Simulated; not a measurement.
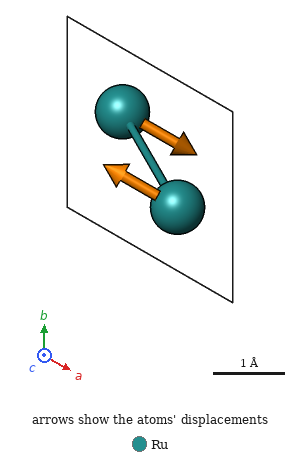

Phonons of crystalline Ru relaxed at 7 GPa, space group P6₃/mmc (No. 194), at the zone centre. The optical levels lie at 196 (×2), 262 cm⁻¹. One mode is drawn. Displacements are drawn as orange arrows; their common scale and sign are arbitrary. The picture is a ball-and-stick view of the cell of the calculation, seen along the c axis.

The calculation used an electronic-structure code, DFT PBE, scalar-relativistic, plane waves, PAW. Settings: plane-wave cutoff 420 eV; k-point mesh 18 × 18 × 10; occupations fermi dirac; smearing width 0.15 eV; target pressure 7 GPa; no spin polarisation.

The frequencies depend somewhat on the k-mesh and the smearing.

**To which level does it belong?**

The level at 196 cm⁻¹. This is the E₂g mode (doubly degenerate; one member of the set is drawn), the lowest optical level, Raman-active by symmetry. All motion is along a; atoms of one kind move against one another, with no net shift of their sublattice.

Cost: the PBE phonon run behind this needed 28 s of wall time on one thread of AMD EPYC 9R45 (Zen 5), with a peak memory of 1.2 GiB. The host was shared, so the time is rough. The program was a development build.
